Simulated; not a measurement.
System: Si, space group Fd-3m (No. 227).

Starting cell:
```xyz
2
Lattice="0.0000 2.7219 2.7219 2.7219 0.0000 2.7219 2.7219 2.7219 0.0000" Properties=species:S:1:pos:R:3 pbc="T T T"
Si    2.7219    2.7219    2.7219
Si    4.0828    4.0828    4.0828
```

Calculation: plane-wave DFT, no spin polarisation; energies at scaled volumes of the given cell, shape and fractions fixed, counted from the fit's minimum, third-order Birch-Murnaghan fit. Level: RPBE.

```tsv
setting	value
k mesh	8×8×8
occupations	Fermi–Dirac
smearing width	0.05 eV
potentials	built-in PAW
wave cutoff	420 eV
density cutoff	1680 eV
```

What does the calculation give for the energy and pressure against volume? The volume takes the values 18.95, 19.36, 19.76, 20.16, 20.57, 20.97, 21.37 Å³/atom.

A third-order Birch–Murnaghan fit gives V0 = 20.82 Å³/atom, B0 = 85.2 GPa and B′ = 4.2. The energy is 52.52 meV/atom at volume 18.95 Å³/atom and 3.71 meV/atom at 21.37 Å³/atom; the lowest computed point is at volume 20.97 Å³/atom (0.28 meV/atom), and no other minimum shows. The pressure falls from 9.78 GPa at volume 18.95 Å³/atom to −2.10 GPa at 21.37 Å³/atom, and changes sign near 20.83 Å³/atom.

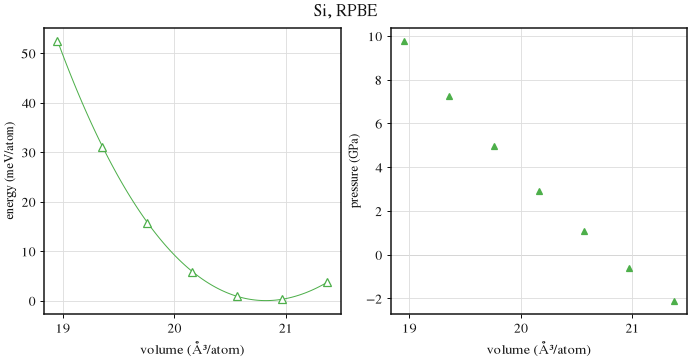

Note: the functional was run on potentials made for another functional.

Timing: the RPBE equation of state behind this (2 atoms in its input) took 3.8 s of wall time on 2 threads of Arm Neoverse V1. The host was shared with other jobs. The program was a development build.
